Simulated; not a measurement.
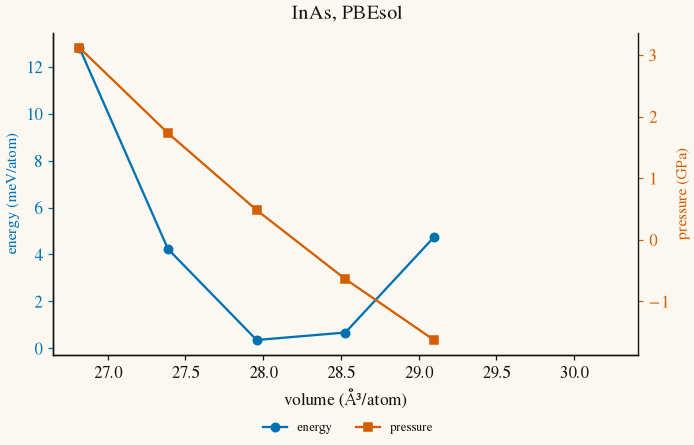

The picture above shows the energy and pressure against volume for InAs, space group P6_3mc (No. 186).

Starting cell:
```
CELL_PARAMETERS angstrom
4.31140 0.00000 0.00000
-2.15570 3.73378 0.00000
0.00000 0.00000 7.08879
ATOMIC_POSITIONS crystal
In 0.33333 0.66667 0.00059
In 0.66667 0.33333 0.50059
As 0.33333 0.66667 0.37491
As 0.66667 0.33333 0.87491
```

Method: plane-wave DFT, no spin polarisation; energies at scaled volumes of the given cell, shape and fractions fixed, counted from the fit's minimum, third-order Birch-Murnaghan fit. Level: PBEsol.

- k mesh: 7×7×4
- occupations: Fermi–Dirac
- smearing width: 0.05 eV
- potentials: built-in PAW
- wave cutoff: 420 eV
- density cutoff: 1680 eV

The points at volume 29.67 Å³/atom and 30.24 Å³/atom are left out of the plot. What values does the calculation give there?

```
volume (Å³/atom)  energy (meV/atom)  pressure (GPa)
           29.67              12.14           -2.51
           30.24              22.50           -3.29
```

Limits of the calculation: the atomic fractions, and in a volume scan the shape, are frozen while scaling, which makes layered, chain and framework solids too stiff.

Run time: a run of the PBEsol equation of state behind this (4 atoms in its input) needed 57 s on one thread of Intel Xeon at 2.3 GHz. The host was shared, and the program was a development build.
